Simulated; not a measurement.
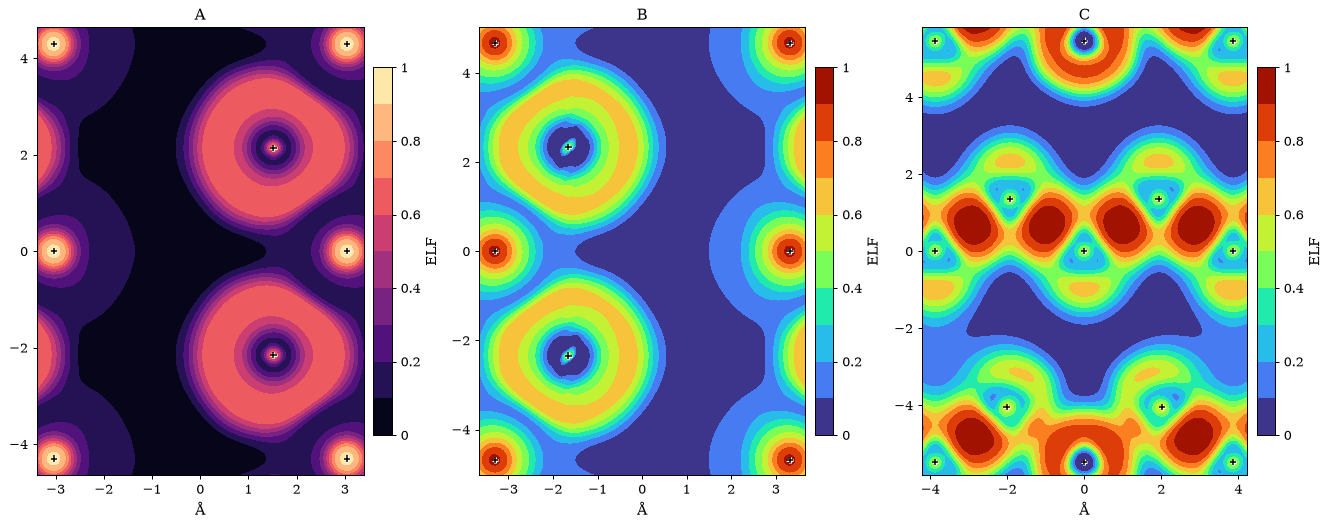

The ELF of 3 systems, each on a plane through atoms (crosses mark nuclei in the plane).

The calculation used DFT PBE, scalar-relativistic, plane waves, PAW.

System 1: CuI, the (101) plane of the conventional cell. Space group F-43m; computed without spin polarisation.

```
Cu I
1.0
     6.07801    0.00000    0.00000
     0.00000    0.00000   -6.07801
     0.00000    6.07801    0.00000
Cu I
4 4
Cartesian
  1.5195 1.5195 -4.5585
  4.5585 4.5585 -4.5585
  4.5585 1.5195 -1.5195
  1.5195 4.5585 -1.5195
  3.0390 0.0000 -3.0390
  0.0000 3.0390 -3.0390
  0.0000 0.0000 0.0000
  3.0390 3.0390 0.0000
```

System 2: CdTe, the (110) plane of the conventional cell. Space group F-43m.

```yaml
crystal:
  lattice:
    - [6.61737, 0.00000, 0.00000]
    - [0.00000, 0.00000, -6.61737]
    - [0.00000, 6.61737, 0.00000]
  atoms:
    - { symbol: Cd, position: [0.50000, 0.50000, 0.00000] }
    - { symbol: Cd, position: [0.00000, 0.50000, 0.50000] }
    - { symbol: Cd, position: [0.00000, 0.00000, 0.00000] }
    - { symbol: Cd, position: [0.50000, 0.00000, 0.50000] }
    - { symbol: Te, position: [0.25000, 0.75000, 0.25000] }
    - { symbol: Te, position: [0.75000, 0.75000, 0.75000] }
    - { symbol: Te, position: [0.75000, 0.25000, 0.25000] }
    - { symbol: Te, position: [0.25000, 0.25000, 0.75000] }
```

System 3: Si15S (cell with a defect), the (11̄0) plane of the calculation cell. 

```
S Si
1.0
     0.00000    5.46968   -5.46968
     5.46968    5.46968    0.00000
     5.46968    0.00000   -5.46968
S Si
1 15
Direct
  0.12418 0.12494 0.12518
  0.12323 0.62590 0.12425
  0.62507 0.12410 0.12423
  0.62480 0.62568 0.12459
  0.12333 0.12416 0.62607
  0.12314 0.62590 0.62625
  0.62507 0.12390 0.62623
  0.62412 0.62500 0.62514
  0.25434 0.73370 0.25578
  0.25465 0.25548 0.25564
  0.74874 0.74960 0.25123
  0.73278 0.25524 0.25580
  0.25023 0.74972 0.74979
  0.25463 0.25546 0.73393
  0.74866 0.74940 0.75011
  0.74887 0.25110 0.74973
```

Q: Match each panel to its system.

A: Panel A is system 1, CuI: the plane holds Cu and I. Cu–I (2.63 Å): the ELF is about 0.55 at the midpoint. Panel B is system 2, CdTe: the plane holds Cd and Te. Cd–Te (2.87 Å): the ELF is about 0.50 at the midpoint and 0.15 at its lowest between the atoms. Panel C is system 3, Si15S: the plane holds S and Si. Si–Si (2.37 Å): the ELF peaks at about 0.95 between the atoms: a shared electron pair.

Wall times, where recorded: PBE cell relaxation (2 atoms), 11 s on 2 threads of Intel Xeon 6975P-C (Granite Rapids); PBE relaxation (16 atoms), 19 s on 2 threads of Arm Neoverse V1. Launch command: `dft run input.yaml --threads 2 --pin off --max-ram 5120MiB --backend cpu --events-out ev --progress --plain --runs-dir out`. The times give a sense of scale, and aren't a controlled comparison. The hosts were shared, and the program was a development build.
